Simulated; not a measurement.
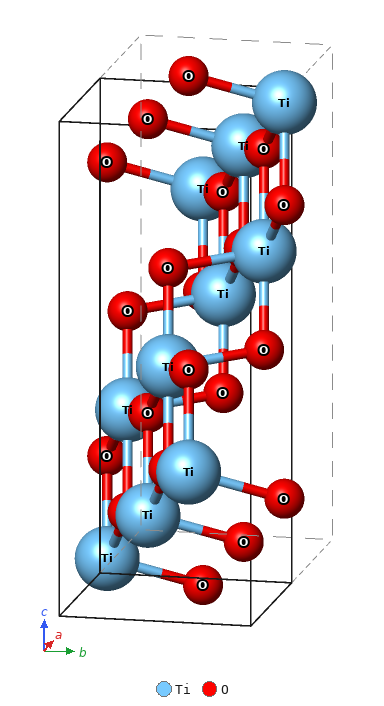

Shown here is a ball-and-stick view of the crystal, taken from a general direction. One conventional unit cell is drawn solid; the view covers 2×1×1 cells. Cell: a = 3.703 Å, b = 3.839 Å, c = 9.958 Å, α = 90.00°, β = 90.00°, γ = 90.00°.

Its composition is TiO2. It is body-centred orthorhombic, space group Imma (No. 74). One cell contains 4 Ti, 8 O, 12 atoms in all. Ti bonds to six O at about 1.9 to 2.1 Å. Each O atom is coordinated by three Ti at about 1.9 to 2.1 Å. Some metal-metal contacts may not be counted. The bonds build a three-dimensional framework.

The model was built from a structure listed in the Materials Project. Later steps of the study changed the cell or its atoms. It went into a calculation with the program.

Time and hardware: a run of the calculation behind this (12 atoms in its input, 2 SCF iterations) took 1.9 min of wall time on one thread of Arm Neoverse V2, with a peak memory of 0.84 GiB. The host was shared, and the program was a development build.
